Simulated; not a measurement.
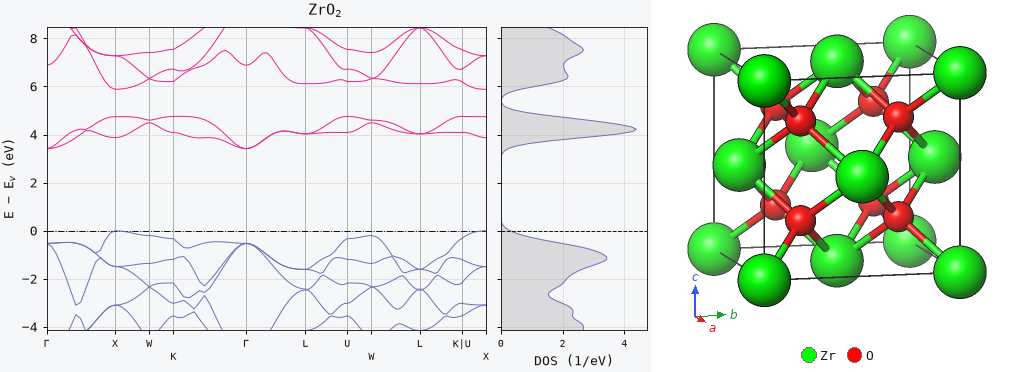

Band structure and density of states, beside the structure. Energies are counted from the top of the valence band. The DOS curve is built from the levels of the k mesh with Gaussians 0.55 eV wide, which also blur the band edges; ripples of that width can come from the mesh.

Calculation on fluorite-type ZrO2, space group Fm-3m (No. 225), 3 atoms in the primitive cell; cubic a = 5.090 Å.

Computed with an electronic-structure code: BLYP, built-in PAW, no spin polarisation, no spin-orbit coupling, 9×9×9 k mesh, 420 eV cutoff.

**What does the band structure say about the gap?**

The material is gapped. The gap along this path is 3.41 eV and indirect, from the valence-band top at X to the conduction-band bottom at Γ; the smallest direct gap is 3.87 eV, at X.

**What are the direct gaps at Γ, X and L?**

The direct gaps are 3.94 eV at Γ, 3.87 eV at X and 5.63 eV at L.

The PAW data sets were made with another functional. LDA, GGA and most meta-GGA functionals understate gaps. The cell is at 11 GPa in this functional. The usual form of ZrO2 is monoclinic (baddeleyite).

The BLYP band structure behind this (3 atoms in its input) needed 1 s on 2 threads of Intel Xeon Platinum 8559C (Emerald Rapids), with a peak memory of 0.34 GiB. Command: `dft run input.yaml --threads 2 --pin off --max-ram 5632MiB --backend cpu --events-out ev --progress --plain --runs-dir out`. The host was shared, and the program was a development build.
